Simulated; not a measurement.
## Single-point calculation of NbAs

System: NbAs (4 atoms in the cell).
Method: DFT PBE, scalar-relativistic, plane waves, PAW; levels and slopes on a dense k mesh at the converged density, no spin polarisation.

The structure derives from an entry of the Crystallography Open Database. Figures and captions count atoms from 1; the log counts them from 0 in places.

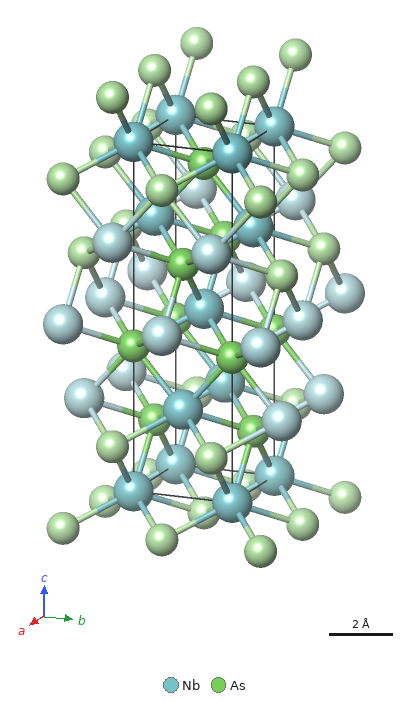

Fig. 1: The structure (ball-and-stick view of the cell 2 times as large as that of the calculation, set on its symmetry axes, seen slightly off an axis; neighbours outside the cell are drawn fainter). Near neighbours in the crystal (not all of them lie inside the picture): Nb has 6 As at 2.60 to 2.63 Å; As has 6 Nb at 2.60 to 2.63 Å.

Summary:

| quantity | value |
| --- | --- |
| outcome | converged |
| space group (tolerance 0.01 Å) | I4₁md (109) |
| electrons treated | 56 |
| free energy | −18819.5857 eV |
| Fermi energy | 16.310 eV |
| pressure | 3.26 GPa |
| largest force (length of the vector) | 0.297 eV/Å |
| hardware | 2 threads of Arm Neoverse V1, 24 GiB of memory available, shared host |
| wall time | 3.5 min (CPU time 7 min) |
| peak memory | 1.8 GiB |

Input file:
```yaml
crystal:
  lattice:
    - [-1.72585, 1.72585, 5.84]
    - [1.72585, -1.72585, 5.84]
    - [1.72585, 1.72585, -5.84]
  atoms:
    - { symbol: Nb, position: [0.0, 0.0, 0.0] }
    - { symbol: Nb, position: [0.75, 0.25, 0.5] }
    - { symbol: As, position: [0.416, 0.416, 0.0] }
    - { symbol: As, position: [0.166, 0.666, 0.5] }
basis:
  ecutwfc: 420
kpoints:
  mp_grid: { grid: [16, 16, 16] }
hamiltonian:
  xc: pbe
scf:
  occupations: { method: gaussian, width: 0.05 }
output:
  forces: true
  eigenvalues: true
  eigenstates:
    nscf_kmesh: { grid: [28, 28, 28] }
    top_band: c6
    de_dk: true
    localisation: true
  stress: true
checkpoint:
  write: ck
  compress: false
  write_wavefunctions: false
  write_every: 100000
```

Command:
```bash
dft run input.yaml --threads 2 --pin off --max-ram 5120MiB --backend cpu --events-out ev --progress --plain --runs-dir out
```

Output:
```
basis.fft_grid_basis auto: the FFT boxes are laid along the combinations [[1, 0, 1], [0, 1, 1], [0, 0, 1]] of the cell's own vectors, 3.452, 3.452 and 6.330 Å long. The dense box has 24×24×45 points. Along the cell's own vectors, as sized, it would have 45×45×45, 3.52 times as many. Of the 8 symmetry operations that the crystal satisfies within crystal.symmetry.tolerance (time reversal apart; of a slab, those that keep its plane) the dense box along the cell's own vectors carries 8, and the one as laid loses 6 of those. basis.fft_grid_basis: typed keeps the cell's own vectors: state it where this run's energies or levels are differenced outside the engine with another run's, or held beside a run that keeps those vectors.
Engine: dft, aarch64-unknown-linux-gnu
Pseudopotentials: kind: paw
Pseudopotential: Nb, paw, valence charge 13, recommended cutoff 420 eV (normal), Nb.paw
Pseudopotential: As, paw, valence charge 15, recommended cutoff 420 eV (normal), As.paw
Functional definition: PBE
  parameter kappa = 0.804
  parameter beta = 0.06672455060314922
  exchange = pbe_x(kappa = kappa, mu = beta*pi^2/3)
  correlation = pbe_c(beta = beta)
Crystal: 4 atoms, lattice volume = 69.579 Å³
Basis set: ecut = 420 eV, 1371 PW (Γ), FFT grids on a1+a3, a2+a3, a3, exchange–correlation on 48×48×90 points (8 copies of the dense FFT grid, shifted against one another)
Bands: 34, of which v1, the nominal top of the filled ones, is band 28 counted from 1 (27 counted from 0)
Symmetry: 8 space group operations
Space group: I41md (ITA 109), of the structure as read, at distance tolerance 4.1e-5 Å
k-points: 349 of 4096 (time reversal used)
Non-local potential: Nb, projectors of the file, l = 0: 3, l = 1: 2, l = 2: 2, l = 3: 1
Non-local potential: As, projectors of the file, l = 0: 2, l = 1: 2, l = 2: 3, l = 3: 1
PAW form: soft (Blöchl's): semilocal exchange-correlation on the pseudo side does not see the compensation charge
PAW one-centre angular grid: Nb, 590 points (default); XC on 64 Gauss nodes
PAW one-centre angular grid: As, 590 points (default); XC on 64 Gauss nodes
Initial density: superposition of atomic densities (neutral atoms: chi_scale 0, normalization atom), corrected by the library's trained network
Initial wavefunctions: pseudopotential atomic-orbital guess
Functional: x = pbe(κ = 0.804, μ = 0.2195149727645171), c = pbe(β = 0.06672455060314922)
SCF iter   1: F=—  HF=-18819.585704 eV  |F-HF|=—  |Δ(HF+E_count)|=         —  Δρ=7.17e-3  dr2=2.41e-2  ethr=1.77e-3  ⟨swp⟩=5.9  Hψ=47998  notcnv=0
preconditioner: auto → Kerker (q_TF=auto, 2.631 Å⁻¹)  [metal: Δε(μ)=0.009 eV  Ē_g=6.951 eV  σ=0.050 eV  W_gap=0.10  n_scr=24 (ndim 8)  ℏωp=19.9 eV  f_vac=0.000  D(μ)=0.58/eV (n_scr^D=2)]
SCF iter   2: F=—  HF=-18819.585212 eV  |F-HF|=—  |Δ(HF+E_count)|=   4.92e-4  Δρ=4.22e-3  dr2=8.19e-3  ethr=4.31e-5  ⟨swp⟩=1.0  Hψ=14664  notcnv=0
SCF iter   3: F=—  HF=-18819.585801 eV  |F-HF|=—  |Δ(HF+E_count)|=   5.89e-4  Δρ=6.28e-4  dr2=2.38e-4  ethr=1.46e-5  ⟨swp⟩=2.7  Hψ=18636  notcnv=0
SCF iter   4: F=—  HF=-18819.585706 eV  |F-HF|=—  |Δ(HF+E_count)|=   9.51e-5  Δρ=2.97e-4  dr2=6.89e-5  ethr=4.25e-7  ⟨swp⟩=2.0  Hψ=19953  notcnv=0
SCF iter   5: F=—  HF=-18819.585701 eV  |F-HF|=—  |Δ(HF+E_count)|=   5.01e-6  Δρ=8.43e-5  dr2=6.39e-6  ethr=1.23e-7  ⟨swp⟩=2.0  Hψ=13697  notcnv=0
SCF iter   6: F=—  HF=-18819.585700 eV  |F-HF|=—  |Δ(HF+E_count)|=   8.77e-7  Δρ=1.83e-5  dr2=3.07e-7  ethr=1.14e-8  ⟨swp⟩=3.0  Hψ=20458  notcnv=0
SCF iter   7: F=—  HF=-18819.585701 eV  |F-HF|=—  |Δ(HF+E_count)|=   1.03e-6  Δρ=3.95e-6  dr2=1.14e-8  ethr=5.47e-10  ⟨swp⟩=3.0  Hψ=20522  notcnv=0
SCF iter   8: F=—  HF=-18819.585701 eV  |F-HF|=—  |Δ(HF+E_count)|=   3.40e-9  Δρ=8.62e-7  dr2=4.79e-10  ethr=2.03e-11  ⟨swp⟩=2.0  Hψ=14836  notcnv=0
SCF iter   9: F=—  HF=-18819.585701 eV  |F-HF|=—  |Δ(HF+E_count)|=  2.18e-10  Δρ=1.75e-7  dr2=2.95e-11  ethr=1.00e-12  ⟨swp⟩=2.0  Hψ=14761  notcnv=0
SCF iter  10: F=-18819.585701 eV  HF=-18819.585701 eV  |F-HF|=0.00e0  |Δ(HF+E_count)|=  7.28e-12  Δρ=5.10e-8  dr2=2.24e-12  ethr=1.00e-12  ⟨swp⟩=8.8  Hψ=52157  notcnv=0
SCF 1 converged in 10 iterations: F = -18819.585701 eV  dr2 = 2.24e-12
  greatest PAW one-centre occupation: 0.999 electrons in one spin orbital (limit 2), on the As atom at site 2 (counted from 0), in its partial waves of l = 2
```

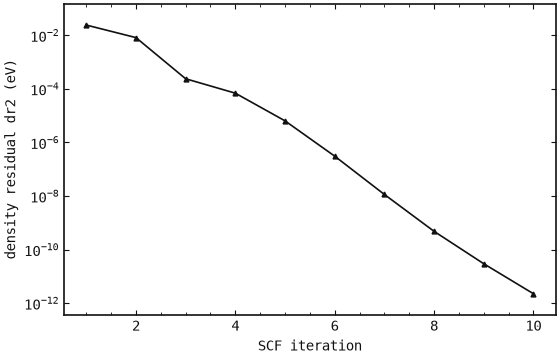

Fig. 2: Convergence of the self-consistent field: density residual dr2 against the SCF iteration. The residual falls at every step.

```
NSCF: frozen V_eff on 1639 k-points
SCF converged after 10 iterations
Free energy (F): -18819.585701 eV
Harris-Foulkes:  -18819.585701 eV  (|F-HF|=0.00e0)
Internal energy: -18819.584919 eV  (E = F + TS)
E sigma→0 (E₀):  -18819.585310 eV
Entropy (-TS):   -0.000782 eV (-0.195 meV/atom)
Fermi energy:    16.310286 eV
--- Per-component energies (eV) ---
  E_band       = -484.212613
  E_kinetic    = 999.040245
  E_local      = -4331.946653  (includes V_loc(G=0)·N_el)
  E_nonlocal   = -1101.133003
  E_hartree    = 2145.443580
  E_xc         = -512.206185
  E_vxc        = -588.361263  (∫ρ·V_xc dr)
  E_paw        = -9818.531014  (= ΣΔE_a)
  E_vpaw       = 247.300923  (= ΣTr[D̂ρ^β])
  E_aug_tail   = 0.000027  (compensation charges beyond the density's cutoff)
  E_ewald      = -6200.251917
  E_smearing   = -0.000782  (= −TS)
  E_closure    = 0.000000  (closes the sum)
  Σ components = -18819.585701   (vs F -18819.585701, Δ=0.00e0)
--- Forces (eV/Å), atoms counted from 1 ---
  atom   1  Nb    -0.00000000    -0.00000000    -0.29682365
  atom   2  Nb     0.00000000    -0.00000000    -0.29682365
  atom   3  As    -0.00000000     0.00000000     0.29682353
  atom   4  As     0.00000000     0.00000000     0.29682353
  max |Σ_I F_I| component: 2.47e-7 eV/Å
--- Stress (GPa, compression-positive) ---
        3.032356      -0.000000      -0.000000
       -0.000000       3.032356       0.000000
       -0.000000      -0.000000       3.729582
  P = ⅓ Tr σ = 3.2648 GPa (32.648 kbar)
--- Band table (eV; the first three rows and the last of 349) ---
  k-point 0: bands = ["-38.8012", "-38.7726", "-19.2053", "-19.2053", "-19.1893", "-19.1852", "-19.1825", "-19.1810", "-19.1768", "-19.1761", "-19.1761", "-19.1739", "-15.0276", "-14.9120", "-14.9120", "-14.7587", "-14.7587", "-14.7128", "3.0768", "5.3567", "10.0984", "13.4899", "14.0523", "14.0523", "14.2769", "14.6355", "14.9213", "14.9213", "17.0299", "17.6055", "18.7172", "19.3142", "19.3142", "20.0142"]
  k-point 1: bands = ["-38.8000", "-38.7720", "-19.2057", "-19.2051", "-19.1890", "-19.1850", "-19.1832", "-19.1820", "-19.1768", "-19.1761", "-19.1752", "-19.1734", "-15.0232", "-14.9198", "-14.9183", "-14.7672", "-14.7641", "-14.7118", "3.1731", "5.3850", "10.1605", "13.2678", "13.9791", "14.0893", "14.1699", "14.4697", "14.9294", "15.0698", "16.8782", "17.4345", "18.6957", "19.1265", "19.4502", "19.9118"]
  k-point 2: bands = ["-38.7965", "-38.7704", "-19.2067", "-19.2042", "-19.1881", "-19.1856", "-19.1843", "-19.1839", "-19.1762", "-19.1758", "-19.1736", "-19.1724", "-15.0121", "-14.9415", "-14.9342", "-14.7892", "-14.7792", "-14.7110", "3.4485", "5.4562", "10.3611", "12.7924", "13.5629", "13.7241", "13.8693", "14.5681", "15.1833", "15.3322", "16.5957", "16.9832", "18.7408", "18.7795", "19.7283", "19.9154"]
  k-point 348: bands = ["-38.7869", "-38.7869", "-19.2071", "-19.2071", "-19.1864", "-19.1864", "-19.1818", "-19.1818", "-19.1762", "-19.1762", "-19.1742", "-19.1742", "-14.9203", "-14.9203", "-14.8724", "-14.8724", "-14.7503", "-14.7503", "4.0101", "4.0101", "12.3172", "12.3172", "13.6214", "13.6214", "13.7954", "13.7954", "15.7860", "15.7860", "17.3034", "17.3034", "18.2226", "18.2226", "19.4776", "19.4776"]
--- Fermi surface from the table of eigenstates, both spin states counted (twice the sheets' area in a run without spin) ---
  How far the three rows differ hints at the mesh's error and does not bound it.
  reading                E - E_F (eV)   area (Å⁻²)  resistivity times mean free path along x, y, z (Ω·m²), under one mean free path over the surface
  by tetrahedra                0.0208        0.841  2.5611e-14  2.5611e-14  2.2669e-13
  by the states' slopes        0.0065        2.123  1.7003e-14  1.7003e-14  1.1027e-14
  on every second point  not read: on its mesh, or on one of the eight of every second point, the electrons fill whole bands (an insulator's do; a metal wants a denser output.eigenstates.nscf_kmesh)
```

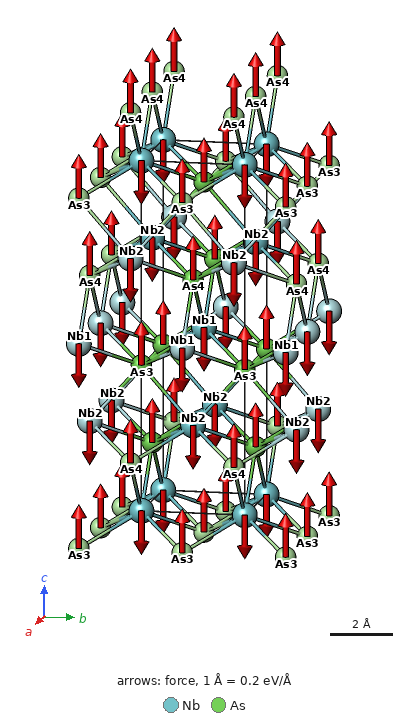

Fig. 3: Forces on the atoms as red arrows (ball-and-stick view of the cell 2 times as large as that of the calculation, set on its symmetry axes, seen slightly off an axis; neighbours outside the cell are drawn fainter; atoms are numbered from 1 in the order of the input). The largest act on Nb1, Nb2 (0.30 eV/Å); As3, As4 (0.30 eV/Å). The geometry is not a stationary point of this energy.
